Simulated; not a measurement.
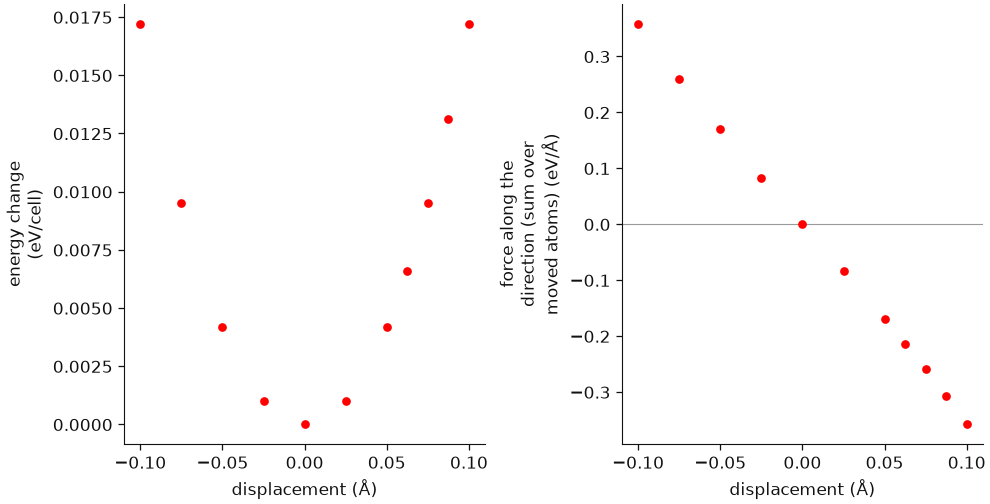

**Figure.** Energy change and force along the direction (sum over moved atoms) against displacement for CsCdCl₃, space group Pm-3m (No. 221).

The points at displacement −0.075, −0.025, 0.05 and 0.1 follow from computed ones by symmetry.

The energy rises on both sides of the starting structure, which is therefore the lowest of these points. The energy change is 0.0172 eV/cell at displacement −0.1000 Å and 0.0172 eV/cell at 0.1000 Å; the lowest computed point is at displacement 0.0000 Å (0.0000 eV/cell), and no other minimum shows. The force along the direction (sum over moved atoms) falls from 0.3578 eV/Å at displacement −0.1000 Å to −0.3578 eV/Å at 0.1000 Å, and changes sign near 0.000 Å. The harmonic force constant k (E = k x²/2 near the start) is 3.32 eV/Å².

Calculation: all atoms of one element of a crystal moved along a line, all else fixed, by plane-wave density functional theory with PAW datasets, free energies less that of the undisturbed cell; scalar-relativistic. Level: LDA, no spin polarisation.

- wave cutoff: 420 eV
- k mesh: 6×6×6
- occupations: Gaussian
- smearing width: 0.05 eV
- k shift: (0, 0, 0) (mesh steps)
- start: as given
- moved element: Cl
- direction: (1, 0, 0) (Cartesian unit vector)

Starting cell:
```xyz
5
Lattice="5.2000 0.0000 0.0000 0.0000 5.2000 0.0000 0.0000 0.0000 5.2000" Properties=species:S:1:pos:R:3 pbc="T T T"
Cs    0.0000    0.0000    0.0000
Cd    2.6000    2.6000    2.6000
Cl    0.0000    2.6000    2.6000
Cl    2.6000    0.0000    2.6000
Cl    2.6000    2.6000    0.0000
```

Note: reference crystal is not relaxed.

Timing: 7 of the runs behind this (LDA single point; inputs of 5 atoms) took 5.4 to 13 s of wall time each (median 13 s), on one thread of Arm Neoverse V1 (where recorded). Some hosts were shared, so the times are rough. The program was a development build.
